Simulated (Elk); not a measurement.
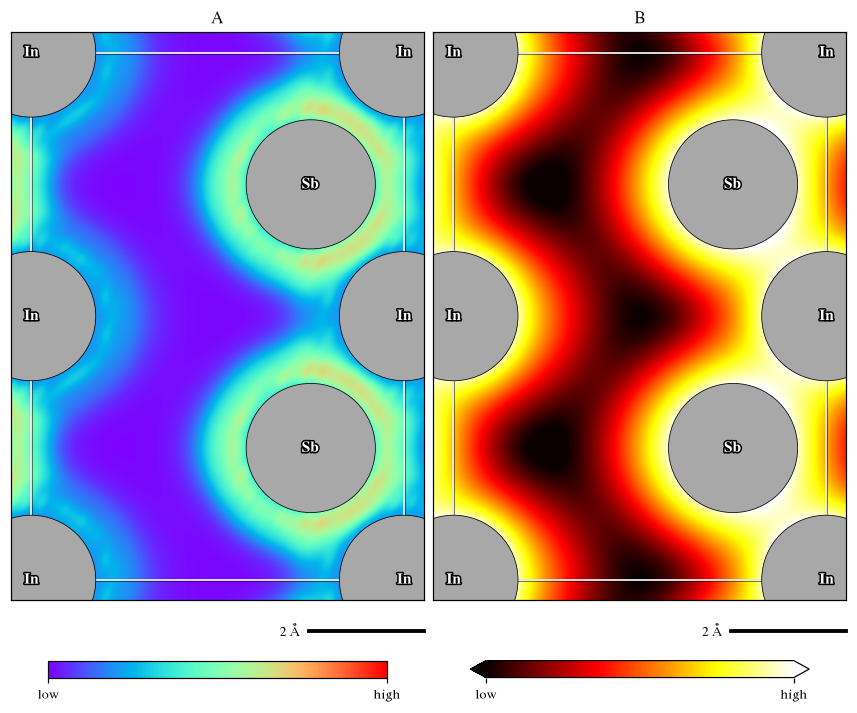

InSb: 2 fields on the (110) plane of the conventional cell, with unlabelled colour scales. Grey discs cover the atomic cores.

Space group F-43m.

All numbers below come from DFT, PBE, all-electron APW+lo, Dirac cores, scalar-relativistic bands in Elk.

### The panels show electron density and electron localisation function in some order. Assign them.

Panel A: electron localisation function. Panel B: electron density. From the grid: In–Sb (2.81 Å): the density is about 0.37 e/Å³ at the midpoint; the ELF is about 0.65 at the midpoint.

Time and hardware: the Elk run behind this (2 atoms in its input) needed 3.5 min (wall time) on one thread of Arm Neoverse N1. The command was `OMP_NUM_THREADS=1 elk`. The host was shared with other jobs.
